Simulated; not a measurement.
Consider Sn₁₂S₂₄O (cell with a defect).

Input

```
crystal:
  lattice:
    - [-7.406249828, 0.0, -6.8276762004]
    - [3.703124914, 6.4140004978, -6.8276762004]
    - [3.703124914, -6.4140004978, -6.8276762004]
  atoms:
    - { symbol: Sn, position: [0.8333333333, 0.3333333333, 0.8333333333] }
    - { symbol: Sn, position: [0.5, 1.0, 0.5] }
    - { symbol: Sn, position: [0.6666666667, 0.1666666667, 0.1666666667] }
    - { symbol: Sn, position: [0.1666666667, 0.1666666667, 0.6666666667] }
    - { symbol: Sn, position: [0.6648969628, 0.6644155345, 0.6716334425] }
    - { symbol: Sn, position: [0.3333333333, 0.3333333333, 0.3333333333] }
    - { symbol: Sn, position: [-0.0052669349, 0.0099079044, 0.0018775512] }
    - { symbol: Sn, position: [0.8333333333, 0.8333333333, 0.3333333333] }
    - { symbol: Sn, position: [0.5, 0.5, 0.0] }
    - { symbol: Sn, position: [0.3333333333, 0.8333333333, 0.8333333333] }
    - { symbol: Sn, position: [1.0, 0.5, 0.5] }
    - { symbol: Sn, position: [0.1666666667, 0.6666666667, 0.1666666667] }
    - { symbol: S, position: [0.7611833377, 0.4278500044, 0.5945166711] }
    - { symbol: S, position: [0.4278500044, 0.0945166711, 0.2611833377] }
    - { symbol: S, position: [0.5945166711, 0.2611833377, 0.9278500044] }
    - { symbol: S, position: [0.0945166711, 0.2611833377, 0.4278500044] }
    - { symbol: S, position: [0.5945166711, 0.7611833377, 0.4278500044] }
    - { symbol: S, position: [0.2611833377, 0.4278500044, 0.0945166711] }
    - { symbol: S, position: [0.9146241075, 0.1077390914, 0.7626928029] }
    - { symbol: S, position: [0.7487716336, 0.9319632202, 0.0902661465] }
    - { symbol: S, position: [0.4278500044, 0.5945166711, 0.7611833377] }
    - { symbol: S, position: [0.2611833377, 0.9278500044, 0.5945166711] }
    - { symbol: S, position: [0.9278500044, 0.5945166711, 0.2611833377] }
    - { symbol: S, position: [0.0939705714, 0.7648232724, 0.9252208663] }
    - { symbol: S, position: [0.4054833289, 0.2388166623, 0.5721499956] }
    - { symbol: S, position: [0.0721499956, 0.9054833289, 0.2388166623] }
    - { symbol: S, position: [0.2388166623, 0.0721499956, 0.9054833289] }
    - { symbol: S, position: [0.7388166623, 0.0721499956, 0.4054833289] }
    - { symbol: S, position: [0.2388166623, 0.5721499956, 0.4054833289] }
    - { symbol: S, position: [0.9054833289, 0.2388166623, 0.0721499956] }
    - { symbol: S, position: [0.5724568113, 0.8972587884, 0.7532713113] }
    - { symbol: S, position: [0.4054833289, 0.7388166623, 0.0721499956] }
    - { symbol: S, position: [0.0721499956, 0.4054833289, 0.7388166623] }
    - { symbol: S, position: [0.9104710728, 0.7432418249, 0.5742524508] }
    - { symbol: S, position: [0.5721499956, 0.4054833289, 0.2388166623] }
    - { symbol: S, position: [0.7279354286, 0.5763722362, 0.9068563445] }
    - { symbol: O, position: [0.8285888085, 0.8323142718, 0.8265547785] }
  host:
    lattice:
      - [3.703124914, 0.0, 0.0]
      - [-1.851562457, 3.2070002489, 0.0]
      - [0.0, 0.0, 6.8276762004]
    atoms:
      - { symbol: Sn, position: [0.0, 0.0, 0.0] }
      - { symbol: S, position: [0.3333333333, 0.6666666667, 0.2164499868] }
      - { symbol: S, position: [0.6666666667, 0.3333333333, 0.7835500132] }
basis:
  ecutwfc: 420
  xc_grid: 2
kpoints:
  mp_grid: { grid: [2, 2, 2], shift: [0.5, 0.5, 0.5] }
hamiltonian:
  xc: pbe
scf:
  occupations: { method: gaussian, width: 0.01 }
output:
  forces: true
  stress: false
  eigenvalues: true
  charged_corrections:
    defect_position: [0.83333333, 0.83333333, 0.83333333]
    epsilon: [[16.6789, 0.0, 0.0], [0.0, 16.6789, 0.0], [0.0, 0.0, 3.6595]]
  write_density: true
  write_potential: true
  elf: true
  volumetric_format: npy
relax:
  adjacent_minimum: "off"
  f_tol: 0.025
  max_steps: 45
```

Command:

```sh
dft run input.yaml --threads 4 --pin off --max-ram 10240MiB --backend cpu --events-out ev --progress --plain --runs-dir out
```

The fields are those of the run's last geometry, not of the input's.

The calculation used DFT PBE, scalar-relativistic, plane waves, PAW.

### What can the converged valence pseudo-density and electron localisation function tell about the bonding?

S–O (1.50 Å): ρ at the midpoint is about 2 e/Å³; the ELF peaks at about 0.80 between the atoms (a short, strongly polar bond).

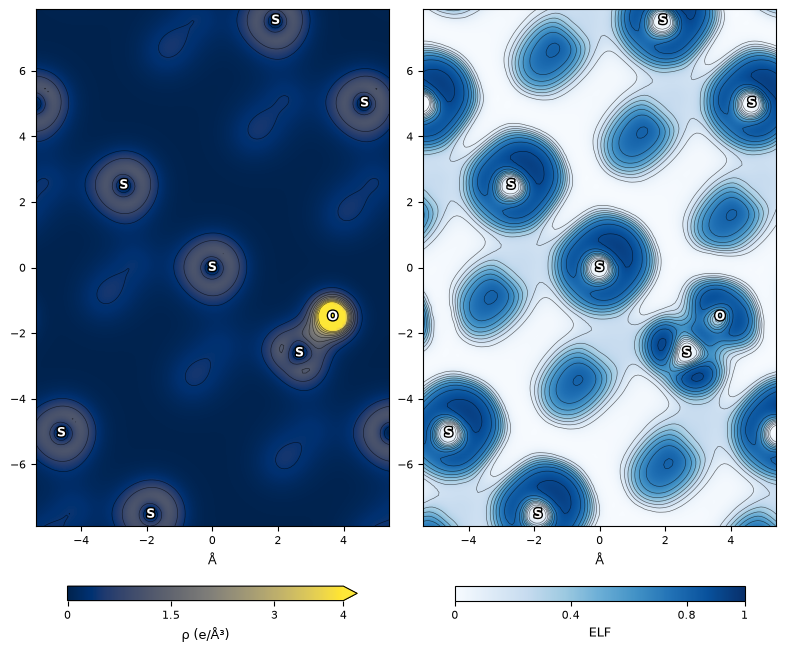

Computed valence pseudo-density and electron localisation function on the (11̄0) plane of the calculation cell, in this order. 

In a PAW calculation such maps are meaningful between the atoms, not at the nuclei.

Cost: the PBE relaxation behind this (37 atoms in its input) needed 17 min on 4 threads of Arm Neoverse V1, with a peak memory of 3.5 GiB. The machine was shared with other jobs. The program was a development build.
